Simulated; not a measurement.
## From HfO₂ to SiO₂

System: HfO₂ (6 atoms in the cell).
Method of run 1: DFT r2SCAN, scalar-relativistic, plane waves, PAW, no spin polarisation.
System of run 2: SiO₂ (P4₂/nmc, 6 atoms in the cell).

On run 1: The structure derives from a Materials Project entry. On run 2: The structure was made by swapping elements on the sites of another compound; it need not be a known phase. It belongs to a series of runs on one base structure; here: band edges sought over the zone. Text and figures count atoms from 1; the logs count them from 0 in places.

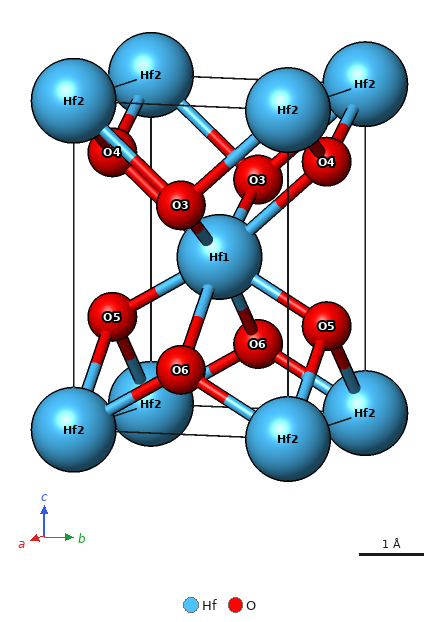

Fig. 1: The structure (ball-and-stick view of the cell of the calculation, seen slightly off an axis; atoms are numbered from 1 in the order of the input). An atom can appear more than once, as a periodic image.

Input file, run 1:
```yaml
crystal:
  lattice:
    - [3.5768243313, 0.0, 0.0]
    - [0.0, 3.5768243313, 0.0]
    - [0.0, 0.0, 5.2026739501]
  atoms:
    - { symbol: Hf, position: [0.5, 0.5, 0.5] }
    - { symbol: Hf, position: [0.0, 0.0, 0.0] }
    - { symbol: O, position: [0.0, 0.5, 0.6961635351] }
    - { symbol: O, position: [0.5, 0.0, 0.8038364649] }
    - { symbol: O, position: [0.5, 0.0, 0.3038364649] }
    - { symbol: O, position: [0.0, 0.5, 0.1961635351] }
basis:
  ecutwfc: 500
kpoints:
  mp_grid: { grid: [6, 6, 6] }
  band_path: { path: [VBM, CBM], npoints: 2 }
hamiltonian:
  xc: r2scan
scf:
  occupations: { method: gaussian, width: 0.02 }
output:
  forces: true
  stress: true
  eigenvalues: true
checkpoint:
  read: start.run
  write: ck
  compress: false
  write_wavefunctions: false
  write_every: 100000
```

Command:
```bash
dft run input.yaml --threads 1 --pin off --max-ram 2560MiB --backend cpu --events-out ev --progress --plain --runs-dir out
```

Hardware: 1 thread of Intel Xeon (Granite Rapids), 192 GiB of memory available, shared host.

Output, shortened to warnings, some set-up lines, iterations and results (run 1):
```
Basis set: ecut = 500 eV, 1707 PW (Γ), exchange–correlation on 108×108×160 points (64 copies of the dense FFT grid, shifted against one another)
Symmetry: 16 space group operations
k-points: 40 of 216
Initial density: read from a saved state, or passed on in memory by an earlier SCF of this step, an earlier step, the calling program or the single point that the run made first
[...]
SCF iter   1: F=—  HF=-33752.580294 eV  |F-HF|=—  |Δ(HF+E_count)|=         —  Δρ=3.49e-7  dr2=4.19e-11  dr2_τ=1.71e-11  ethr=4.72e-8  ⟨swp⟩=3.5  Hψ=11290  notcnv=0
SCF iter   2: F=-33752.580294 eV  HF=-33752.580294 eV  |F-HF|=2.18e-11  |Δ(HF+E_count)|=   5.46e-8  Δρ=2.03e-7  dr2=2.16e-11  dr2_τ=1.56e-11  ethr=1.00e-12  ⟨swp⟩=6.1  …
SCF 1 converged in 2 iterations: F = -33752.580294 eV  dr2 = 2.16e-11
NSCF: frozen V_eff on 40 k-points
NSCF: frozen V_eff on 40 k-points
NSCF: frozen V_eff on 40 k-points
NSCF: frozen V_eff on 40 k-points
NSCF: frozen V_eff on 18 k-points
NSCF: frozen V_eff on 15 k-points
NSCF: frozen V_eff on 32 k-points
NSCF: frozen V_eff on 12 k-points
NSCF: frozen V_eff on 21 k-points
NSCF: frozen V_eff on 5 k-points
NSCF: frozen V_eff on 3 k-points
SCF converged after 2 iterations
Free energy (F): -33752.580294 eV
Harris-Foulkes:  -33752.580294 eV  (|F-HF|=2.18e-11)
Internal energy: -33752.580294 eV  (E = F + TS)
E sigma→0 (E₀):  -33752.580294 eV
Fermi energy:    17.124847 eV
--- Per-component energies (eV) ---
  E_band       = 16.201151
  E_kinetic    = 1550.246695
  E_local      = -11685.102560  (includes V_loc(G=0)·N_el)
  E_nonlocal   = -2304.663647
  E_hartree    = 5355.822594
  E_xc         = -862.151299
  E_vxc        = -1010.843758  (∫ρ·V_xc dr)
  E_paw        = -14543.148211  (= ΣΔE_a)
  E_vpaw       = 2699.588080  (= ΣTr[D̂ρ^β])
  E_aug_tail   = 0.004053  (compensation charges beyond the density's cutoff)
  E_vtau       = 55.326993  (kinetic-family band-sum trace: ∫τ·v_τ [+ j·A + Jᵃ·Aᵃ] dr)
  E_ewald      = -11264.103199
  E_core_change = 0.515280  (= ΣΔE_core)
  E_smearing   = -0.000000  (= −TS)
  E_closure    = 0.000000  (closes the sum)
  Σ components = -33752.580294   (vs F -33752.580294, Δ=0.00e0)
--- Forces (eV/Å), atoms counted from 1 ---
  atom   1  Hf     0.00000000     0.00000000    -0.00000000
  atom   2  Hf     0.00000000     0.00000000     0.00000000
  atom   3  O      0.00000000     0.00000000    -0.00004374
  atom   4  O      0.00000000     0.00000000     0.00004374
  atom   5  O      0.00000000     0.00000000     0.00004374
  atom   6  O      0.00000000     0.00000000    -0.00004374
  max |Σ_I F_I| component: 6.94e-18 eV/Å
--- Stress (GPa, compression-positive) ---
       -0.010136       0.000000       0.000000
        0.000000      -0.010136       0.000000
        0.000000       0.000000      -0.010413
  P = ⅓ Tr σ = -0.0102 GPa (-0.102 kbar)
```

The input of run 2 differs as follows (lines with − go, lines with + come):
```diff
-    - [3.5768243313, 0.0, 0.0]
-    - [0.0, 3.5768243313, 0.0]
-    - [0.0, 0.0, 5.2026739501]
+    - [2.825536195, 0.0, 0.0]
+    - [0.0, 2.825536195, 0.0]
+    - [0.0, 0.0, 8.1862520553]
-    - { symbol: Hf, position: [0.5, 0.5, 0.5] }
-    - { symbol: Hf, position: [0.0, 0.0, 0.0] }
-    - { symbol: O, position: [0.0, 0.5, 0.6961635351] }
-    - { symbol: O, position: [0.5, 0.0, 0.8038364649] }
-    - { symbol: O, position: [0.5, 0.0, 0.3038364649] }
-    - { symbol: O, position: [0.0, 0.5, 0.1961635351] }
+    - { symbol: Si, position: [0.5, 0.5, 0.5] }
+    - { symbol: Si, position: [0.0, 0.0, 0.0] }
+    - { symbol: O, position: [0.0, 0.5, 0.6020602982] }
+    - { symbol: O, position: [0.5, 0.0, 0.8979397018] }
+    - { symbol: O, position: [0.5, 0.0, 0.3979397018] }
+    - { symbol: O, position: [0.0, 0.5, 0.1020602982] }
-  mp_grid: { grid: [6, 6, 6] }
+  mp_grid: { grid: [8, 8, 4] }
```

Predict how the results change.

The total energies belong to different systems, so their difference says nothing on which is more stable or more accurate. The gap on the mesh goes from 5.26 to 5.94 eV. The volume per atom goes from 11.09 to 10.89 Å³. The irreducible k-points go from 40 to 45. The plane waves at Γ go from 1707 to 1661. On the same kind of shared host run 2 took about 0.59 times as long.

Output, shortened to warnings, some set-up lines, iterations and results (run 2):
```
Basis set: ecut = 500 eV, 1661 PW (Γ), exchange–correlation on 96×96×240 points (64 copies of the dense FFT grid, shifted against one another)
Symmetry: 16 space group operations
k-points: 45 of 256
Initial density: read from a saved state, or passed on in memory by an earlier SCF of this step, an earlier step, the calling program or the single point that the run made first
[...]
SCF iter   1: F=—  HF=-3558.709198 eV  |F-HF|=—  |Δ(HF+E_count)|=         —  Δρ=1.59e-6  dr2=9.74e-10  dr2_τ=1.43e-10  ethr=2.17e-7  ⟨swp⟩=3.1  Hψ=8492  notcnv=0
SCF iter   2: F=-3558.709198 eV  HF=-3558.709198 eV  |F-HF|=3.20e-10  |Δ(HF+E_count)|=   3.36e-8  Δρ=9.86e-7  dr2=3.94e-10  dr2_τ=1.46e-10  ethr=3.04e-12  ⟨swp⟩=6.7  Hψ=4226  …
SCF 1 converged in 2 iterations: F = -3558.709198 eV  dr2 = 3.94e-10
NSCF: frozen V_eff on 40 k-points
NSCF: frozen V_eff on 40 k-points
NSCF: frozen V_eff on 40 k-points
NSCF: frozen V_eff on 40 k-points
NSCF: frozen V_eff on 10 k-points
NSCF: frozen V_eff on 5 k-points
NSCF: frozen V_eff on 16 k-points
NSCF: frozen V_eff on 10 k-points
NSCF: frozen V_eff on 22 k-points
NSCF: frozen V_eff on 7 k-points
NSCF: frozen V_eff on 11 k-points
NSCF: frozen V_eff on 5 k-points
NSCF: frozen V_eff on 17 k-points
NSCF: frozen V_eff on 2 k-points
NSCF: frozen V_eff on 11 k-points
NSCF: frozen V_eff on 5 k-points
NSCF: frozen V_eff on 3 k-points
SCF converged after 2 iterations
Free energy (F): -3558.709198 eV
Harris-Foulkes:  -3558.709198 eV  (|F-HF|=3.20e-10)
Internal energy: -3558.709198 eV  (E = F + TS)
E sigma→0 (E₀):  -3558.709198 eV
Fermi energy:    6.853226 eV
--- Per-component energies (eV) ---
  E_band       = -105.155382
  E_kinetic    = 809.382499
  E_local      = -1720.080889  (includes V_loc(G=0)·N_el)
  E_nonlocal   = 235.365155
  E_hartree    = 612.558590
  E_xc         = -401.004989
  E_vxc        = -530.480772  (∫ρ·V_xc dr)
  E_paw        = -1682.444674  (= ΣΔE_a)
  E_vpaw       = -157.432209  (= ΣTr[D̂ρ^β])
  E_aug_tail   = 0.003863  (compensation charges beyond the density's cutoff)
  E_vtau       = 32.970579  (kinetic-family band-sum trace: ∫τ·v_τ [+ j·A + Jᵃ·Aᵃ] dr)
  E_ewald      = -1412.208124
  E_core_change = -0.280630  (= ΣΔE_core)
  E_smearing   = -0.000000  (= −TS)
  E_closure    = 0.000000  (closes the sum)
  Σ components = -3558.709198   (vs F -3558.709198, Δ=0.00e0)
--- Forces (eV/Å), atoms counted from 1 ---
  atom   1  Si    -0.00000000     0.00000000    -0.00000000
  atom   2  Si     0.00000000     0.00000000     0.00000000
  atom   3  O     -0.00000000     0.00000000     0.00102919
  atom   4  O      0.00000000     0.00000000    -0.00102919
  atom   5  O     -0.00000000     0.00000000    -0.00102919
  atom   6  O      0.00000000     0.00000000     0.00102919
  max |Σ_I F_I| component: 0.00e0 eV/Å
--- Stress (GPa, compression-positive) ---
       -0.002783       0.000000      -0.000000
        0.000000      -0.002783       0.000000
       -0.000000       0.000000       0.010781
  P = ⅓ Tr σ = 0.0017 GPa (0.017 kbar)
```

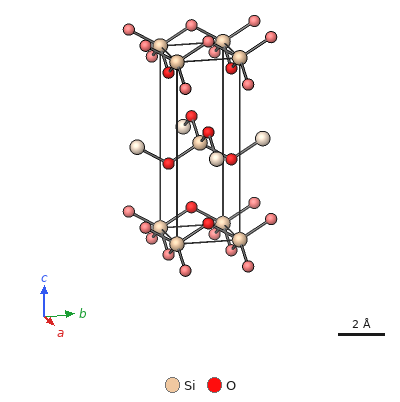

Fig. 2: The input structure of run 2 (ball-and-stick view of the cell of the calculation, seen slightly off an axis; neighbours outside the cell are drawn fainter). An atom can appear more than once, as a periodic image.

The two runs side by side:

| quantity | run 1 | run 2 |
| --- | --- | --- |
| outcome | converged | converged |
| free energy per atom (eV) | −5625.4300 | −593.1182 |
| gap on the mesh (eV) | 5.26 | 5.94 |
| pressure (GPa) | −0.01 | 0.00 |
| volume per atom (Å³) | 11.09 | 10.89 |
| largest force (eV/Å) | 0.000 | 0.001 |
| irreducible k-points | 40 | 45 |
| plane waves at Γ | 1707 | 1661 |
| wall time (shared host) | 19 s | 11 s |

For run 1: Spin–orbit coupling is left out, which matters for Hf.
